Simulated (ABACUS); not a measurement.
Ge: band-structure run (part 3 of 3)

Ge (12 atoms in the cell); Kohn-Sham DFT of a periodic cell, LDA, PseudoDojo NC SR 0.4.1 LDA stringent, no spin polarisation (ABACUS 3.10.1); cutoff 1687.11 eV, 4×4×3 k-mesh, fermi-dirac of 0.05 eV. The structure derives from an entry of the Crystallography Open Database.

Output, continued:
```
 3/3 kpoint (Cartesian) = 0.084317 0.0000 0.0000 (38600 pws)
       1       -151.460      0.0833333
       2       -151.460      0.0833333
       3       -151.459      0.0833333
       4       -151.459      0.0833333
       5       -151.459      0.0833333
       6       -151.459      0.0833333
       7       -151.459      0.0833333
       8       -151.459      0.0833333
       9       -151.437      0.0833333
      10       -151.437      0.0833333
      11       -151.437      0.0833333
      12       -151.437      0.0833333
      13       -99.1258      0.0833333
      14       -99.1258      0.0833333
      15       -99.1245      0.0833333
      16       -99.1245      0.0833333
      17       -99.1245      0.0833333
      18       -99.1245      0.0833333
      19       -99.1234      0.0833333
      20       -99.1234      0.0833333
      21       -99.1064      0.0833333
      22       -99.1064      0.0833333
      23       -99.1063      0.0833333
      24       -99.1063      0.0833333
      25       -99.1060      0.0833333
      26       -99.1060      0.0833333
      27       -99.1058      0.0833333
      28       -99.1058      0.0833333
      29       -99.0965      0.0833333
      30       -99.0965      0.0833333
      31       -99.0954      0.0833333
      32       -99.0954      0.0833333
      33       -99.0932      0.0833333
      34       -99.0932      0.0833333
      35       -99.0918      0.0833333
      36       -99.0918      0.0833333
      37       -99.0905      0.0833333
      38       -99.0905      0.0833333
      39       -99.0891      0.0833333
      40       -99.0891      0.0833333
      41       -99.0811      0.0833333
      42       -99.0811      0.0833333
      43       -99.0809      0.0833333
      44       -99.0809      0.0833333
      45       -99.0734      0.0833333
      46       -99.0734      0.0833333
      47       -99.0734      0.0833333
      48       -99.0734      0.0833333
      49       -13.5127      0.0833333
      50       -13.5127      0.0833333
      51       -13.5004      0.0833333
      52       -13.5004      0.0833333
      53       -13.4834      0.0833333
      54       -13.4834      0.0833333
      55       -13.4725      0.0833333
      56       -13.4725      0.0833333
      57       -13.4443      0.0833333
      58       -13.4443      0.0833333
      59       -13.4291      0.0833333
      60       -13.4291      0.0833333
      61       -13.4191      0.0833333
      62       -13.4191      0.0833333
      63       -13.4047      0.0833333
      64       -13.4047      0.0833333
      65       -13.3930      0.0833333
      66       -13.3930      0.0833333
      67       -13.3707      0.0833333
      68       -13.3707      0.0833333
      69       -13.3637      0.0833333
      70       -13.3637      0.0833333
      71       -13.3477      0.0833333
      72       -13.3477      0.0833333
      73       -13.3330      0.0833333
      74       -13.3330      0.0833333
      75       -13.3266      0.0833333
      76       -13.3266      0.0833333
      77       -13.3171      0.0833333
      78       -13.3171      0.0833333
      79       -13.3029      0.0833333
      80       -13.3029      0.0833333
      81       -13.2951      0.0833333
      82       -13.2951      0.0833333
      83       -13.2873      0.0833333
      84       -13.2873      0.0833333
      85       -13.2813      0.0833333
      86       -13.2813      0.0833333
      87       -13.2531      0.0833333
      88       -13.2531      0.0833333
      89       -13.2454      0.0833333
      90       -13.2454      0.0833333
      91       -13.2393      0.0833333
      92       -13.2393      0.0833333
      93       -13.2282      0.0833333
      94       -13.2282      0.0833333
      95       -13.2135      0.0833333
      96       -13.2135      0.0833333
      97       -13.1847      0.0833333
      98       -13.1847      0.0833333
      99       -13.1793      0.0833333
     100       -13.1793      0.0833333
     101       -13.1763      0.0833333
     102       -13.1763      0.0833333
     103       -13.1731      0.0833333
     104       -13.1731      0.0833333
     105       -13.1590      0.0833333
     106       -13.1590      0.0833333
     107       -13.1267      0.0833333
     108       -13.1267      0.0833333
     109      -0.704380      0.0833333
     110      -0.704380      0.0833333
     111        1.26297      0.0833333
     112        1.26297      0.0833333
     113        2.12804      0.0833333
     114        2.12804      0.0833333
     115        3.01794      0.0833333
     116        3.01794      0.0833333
     117        4.21197      0.0833333
     118        4.21197      0.0833333
     119        6.20253      0.0833333
     120        6.20253      0.0833333
     121        7.08659      0.0833333
     122        7.08659      0.0833333
     123        7.87392      0.0833333
     124        7.87392      0.0833333
     125        8.78930      0.0833333
     126        8.78930      0.0833333
     127        9.11707      0.0833333
     128        9.11707      0.0833333
     129        10.3418      0.0833333
     130        10.3418      0.0833333
     131        10.7801      0.0833325
     132        10.7801      0.0833325
     133        12.1757    6.18083e-09
     134        12.1757    6.18083e-09
     135        13.1076    4.96689e-17
     136        13.1076    4.96689e-17
     137        13.4226    9.13525e-20
     138        13.4226    9.13525e-20
     139        14.8445    4.06879e-32
     140        14.8445    4.06879e-32
     141        15.2063    2.93096e-35
     142        15.2063    2.93096e-35
     143        15.3853    8.17204e-37
     144        15.3853    8.17204e-37
     145        15.5848    1.51168e-38
     146        15.5848    1.51168e-38
     147        16.9655    1.53920e-50
     148        16.9655    1.53920e-50
     149        17.1000    1.04329e-51
     150        17.1000    1.04329e-51
     151        17.3787    3.96356e-54
     152        17.3787    3.96356e-54
     153        17.8729    2.02159e-58
     154        17.8729    2.02159e-58
     155        19.0722    7.74218e-69
     156        19.0722    7.74218e-69
     157        19.5724    3.49857e-73
     158        19.5724    3.49857e-73
     159        19.7857    4.90922e-75
     160        19.7857    4.90922e-75
     161        20.2835    2.33138e-79
     162        20.2835    2.33138e-79
     163        20.8094    6.30223e-84
     164        20.8094    6.30223e-84
     165        21.4998        0.00000

------------------------------------------------------------------------------------------
 TOTAL-FORCE (eV/Angstrom)
------------------------------------------------------------------------------------------
                       Ge1        -0.3379044086        -0.2108688666         0.2065175660
                       Ge2         0.2108688666        -0.3379044086         0.2065175660
                       Ge3         0.3379044086         0.2108688666         0.2065175660
                       Ge4        -0.2108688666         0.3379044086         0.2065175660
                       Ge5        -0.3379044086         0.2108688666        -0.2065175660
                       Ge6         0.2108688666         0.3379044086        -0.2065175660
                       Ge7         0.3379044086        -0.2108688666        -0.2065175660
                       Ge8        -0.2108688666        -0.3379044086        -0.2065175660
                       Ge9         0.6258426736        -0.6258426736         0.0000000000
                      Ge10        -0.6258426736        -0.6258426736         0.0000000000
                      Ge11        -0.6258426736         0.6258426736         0.0000000000
                      Ge12         0.6258426736         0.6258426736         0.0000000000
------------------------------------------------------------------------------------------

----------------------------------------------------------------
 TOTAL-STRESS (KBAR)
----------------------------------------------------------------
       -11.3792106295         0.0000000000         0.0000000000
        -0.0000000000       -11.3792106295         0.0000000000
         0.0000000000         0.0000000000       -16.3341639598
----------------------------------------------------------------
 TOTAL-PRESSURE: -13.030862 KBAR

 --------------------------------------------
 !FINAL_ETOT_IS -91247.8334858164307661 eV
 --------------------------------------------
```

Standard output:
```
ABACUS v3.10.1

               Atomic-orbital Based Ab-initio Computation at UStc

 dft_functional readin is: pz
 dft_functional in pseudopot file is: SLA PW NOGXNOGC
 Please make sure this is what you need

%%%%%%%%%%%%%%%%%%%%%%%%%%%%%%%%%%%%%%%%%%%%%%%%%%%%%%%%%%%%%%%%%%%%%%%%%%%%%%%%%%%%%%%%%%%%%%%%%%%%%%%%%
 Warning: the number of valence electrons in pseudopotential > 4 for Ge: [Ar] 3d10 4s2 4p2
 Pseudopotentials with additional electrons can yield (more) accurate outcomes, but may be less efficient.
 If you're confident that your chosen pseudopotential is appropriate, you can safely ignore this warning.
%%%%%%%%%%%%%%%%%%%%%%%%%%%%%%%%%%%%%%%%%%%%%%%%%%%%%%%%%%%%%%%%%%%%%%%%%%%%%%%%%%%%%%%%%%%%%%%%%%%%%%%%%

 UNIFORM GRID DIM        : 80 * 80 * 96
 UNIFORM GRID DIM(BIG)   : 80 * 80 * 96
 ---------------------------------------------------------
 Self-consistent calculations for electrons
 ---------------------------------------------------------
 SPIN    KPOINTS         PROCESSORS  THREADS
 1       12              4           4
 ---------------------------------------------------------
 Use plane wave basis
 ---------------------------------------------------------
 ELEMENT NATOM       XC
 Ge      12
 ---------------------------------------------------------
 Initial plane wave basis and FFT box
 ---------------------------------------------------------
 -------------------------------------------
 SELF-CONSISTENT :
 -------------------------------------------
 START CHARGE      : atomic
 ITER       ETOT/eV          EDIFF/eV         DRHO     TIME/s
 DA1     -9.12476514e+04   0.00000000e+00   1.6455e-01 166.87
 DA2     -9.12478182e+04  -1.66729529e-01   1.2316e-02  80.91
 DA3     -9.12478321e+04  -1.39752375e-02   6.6794e-04  81.15
 DA4     -9.12478334e+04  -1.27329872e-03   9.0279e-06  89.29
 DA5     -9.12478335e+04  -7.27672923e-05   1.4854e-06 122.52
 DA6     -9.12478335e+04  -4.01739407e-06   8.8761e-08  81.43
 DA7     -9.12478335e+04  -2.65354709e-07   1.6787e-09 103.78
----------------------------------------------------------------
 TOTAL-STRESS (KBAR)
----------------------------------------------------------------
       -11.3792106295         0.0000000000         0.0000000000
        -0.0000000000       -11.3792106295         0.0000000000
         0.0000000000         0.0000000000       -16.3341639598
----------------------------------------------------------------
 TOTAL-PRESSURE: -13.030862 KBAR
```

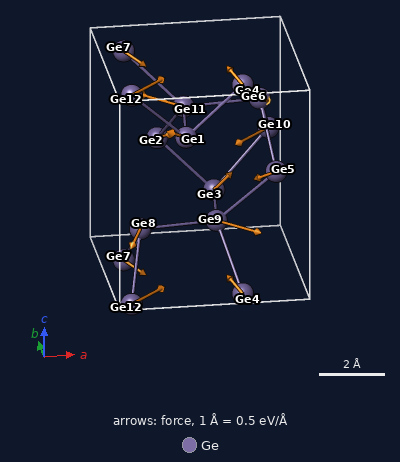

Figure 1. Forces on the atoms as orange arrows (ball-and-stick view of the cell of the calculation, seen at an oblique angle; atoms are numbered from 1 in the order of the input). The largest act on Ge9, Ge10, Ge11, Ge12 (0.89 eV/Å); Ge1, Ge2, Ge3, Ge4, Ge5, Ge6 and 2 more (0.45 eV/Å). The geometry is not a stationary point of this energy.

The run was set up as follows.

The input:
```python
"""ABACUS run from a structure file: ASE reads it, the script writes STRU, KPT and INPUT."""
import re
import subprocess
from ase.io import read
from ase.units import Bohr

atoms = read("Ge.cif")
atoms = atoms[(-atoms.numbers).argsort(kind="stable")]  # ABACUS lists atoms element by element
pseudo = {'Ge': 'Ge.upf'}
orbital = {}
magmoms = None
kmesh = [4, 4, 3]
params = {
    'suffix': 'Ge',
    'calculation': 'scf',
    'basis_type': 'pw',
    'pseudo_dir': './',
    'symmetry': 1,
    'dft_functional': 'pz',
    'ecutwfc': 124,
    'pseudo_rcut': 7,
    'nspin': 1,
    'nbands': 165,
    'ks_solver': 'dav',
    'smearing_method': 'fd',
    'smearing_sigma': 0.00367493,
    'scf_thr': 1e-08,
    'scf_nmax': 100,
    'mixing_type': 'broyden',
    'mixing_beta': 0.7,
    'cal_force': 1,
    'cal_stress': 1,
    'out_chg': 1,
    'kpar': 4,
}

symbols = atoms.get_chemical_symbols()
elements = list(dict.fromkeys(symbols))
lines = ["ATOMIC_SPECIES"] + [f"{e} {atoms.get_masses()[symbols.index(e)]:.4f} {pseudo[e]}" for e in elements]
if orbital:
    lines += ["", "NUMERICAL_ORBITAL"] + [orbital[e] for e in elements]
lines += ["", "LATTICE_CONSTANT", f"{1 / Bohr:.10f}", "", "LATTICE_VECTORS"]
lines += [" ".join(f"{x:.10f}" for x in v) for v in atoms.cell]
lines += ["", "ATOMIC_POSITIONS", "Direct"]
for e in elements:
    lines += ["", e, "0.0", str(symbols.count(e))]
    for i, p in enumerate(atoms.get_scaled_positions(wrap=False)):
        if symbols[i] == e:
            mag = "" if magmoms is None else " mag " + " ".join(str(x) for x in (magmoms[i] if isinstance(magmoms[i], list) else [magmoms[i]]))
            lines.append(" ".join(f"{x:.10f}" for x in p) + " 1 1 1" + mag)
open("STRU", "w").write("\n".join(lines) + "\n")
open("KPT", "w").write("K_POINTS\n0\nGamma\n%d %d %d 0 0 0\n" % tuple(kmesh))
open("INPUT", "w").write("INPUT_PARAMETERS\n" + "".join(f"{k:<20s}{v}\n" for k, v in params.items()))

done = subprocess.run(['mpirun', '-np', '4', 'abacus'])
if done.returncode:
    raise SystemExit(done.returncode)
log = open("OUT.Ge/running_scf.log").read()
print("final energy (eV):", re.findall(r"FINAL_ETOT_IS (\S+)", log))
```

File Ge.cif:
```
data_Ge
_cell_length_a 5.93000000
_cell_length_b 5.93000000
_cell_length_c 6.98000000
_cell_angle_alpha 90.00000000
_cell_angle_beta 90.00000000
_cell_angle_gamma 90.00000000
_space_group_name_H-M_alt 'P1'
_space_group_name_Hall 'P 1'
_space_group_IT_number 1
loop_
_space_group_symop_operation_xyz
'x,y,z'
loop_
_atom_site_label
_atom_site_type_symbol
_atom_site_symmetry_multiplicity
_atom_site_Wyckoff_symbol
_atom_site_fract_x
_atom_site_fract_y
_atom_site_fract_z
_atom_site_occupancy
Ge1 Ge 1 a 0.3750000000 0.1667000000 0.7500000000 1
Ge2 Ge 1 a 0.3333000000 0.8750000000 0.5000000000 1
Ge3 Ge 1 a 0.6250000000 0.8333000000 0.2500000000 1
Ge4 Ge 1 a 0.6667000000 0.1250000000 0.0000000000 1
Ge5 Ge 1 a 0.8750000000 0.3333000000 0.5000000000 1
Ge6 Ge 1 a 0.8333000000 0.6250000000 0.7500000000 1
Ge7 Ge 1 a 0.1250000000 0.6667000000 0.0000000000 1
Ge8 Ge 1 a 0.1667000000 0.3750000000 0.2500000000 1
Ge9 Ge 1 a 0.5750000000 0.4250000000 0.2500000000 1
Ge10 Ge 1 a 0.9250000000 0.9250000000 0.5000000000 1
Ge11 Ge 1 a 0.4250000000 0.5750000000 0.7500000000 1
Ge12 Ge 1 a 0.0750000000 0.0750000000 0.0000000000 1
```

File INPUT:
```
INPUT_PARAMETERS
suffix              Ge
calculation         scf
basis_type          pw
pseudo_dir          ./
symmetry            1
dft_functional      pz
ecutwfc             124
pseudo_rcut         7
nspin               1
nbands              165
ks_solver           dav
smearing_method     fd
smearing_sigma      0.00367493
scf_thr             1e-08
scf_nmax            100
mixing_type         broyden
mixing_beta         0.7
cal_force           1
cal_stress          1
out_chg             1
kpar                4
```

File STRU:
```
ATOMIC_SPECIES
Ge 72.6300 Ge.upf

LATTICE_CONSTANT
1.8897261258

LATTICE_VECTORS
5.9300000000 0.0000000000 0.0000000000
0.0000000000 5.9300000000 0.0000000000
0.0000000000 0.0000000000 6.9800000000

ATOMIC_POSITIONS
Direct

Ge
0.0
12
0.3750000000 0.1667000000 0.7500000000 1 1 1
0.3333000000 0.8750000000 0.5000000000 1 1 1
0.6250000000 0.8333000000 0.2500000000 1 1 1
0.6667000000 0.1250000000 0.0000000000 1 1 1
0.8750000000 0.3333000000 0.5000000000 1 1 1
0.8333000000 0.6250000000 0.7500000000 1 1 1
0.1250000000 0.6667000000 0.0000000000 1 1 1
0.1667000000 0.3750000000 0.2500000000 1 1 1
0.5750000000 0.4250000000 0.2500000000 1 1 1
0.9250000000 0.9250000000 0.5000000000 1 1 1
0.4250000000 0.5750000000 0.7500000000 1 1 1
0.0750000000 0.0750000000 0.0000000000 1 1 1
```

File KPT:
```
K_POINTS
0
Gamma
4 4 3 0 0 0
```

Command:
```bash
OMP_NUM_THREADS=1 python run_abacus.py > log
```

Results in brief:

| quantity | value |
| --- | --- |
| outcome | converged |
| space group (tolerance 0.01 Å) | P4₃2₁2 (96) |
| electrons treated | 264 |
| free energy | −91247.8335 eV |
| Fermi energy | 11.355 eV |
| gap on the k-point mesh | 0.96 eV |
| pressure | −1.30 GPa |
| largest force (length of the vector) | 0.885 eV/Å |
| hardware | 4 threads of Intel Xeon @ 2.50GHz (Skylake/Cascade Lake), 96 GiB of memory available, shared host |
| wall time | 12 min (CPU time 50 min) |
| peak memory | 7.2 GiB |
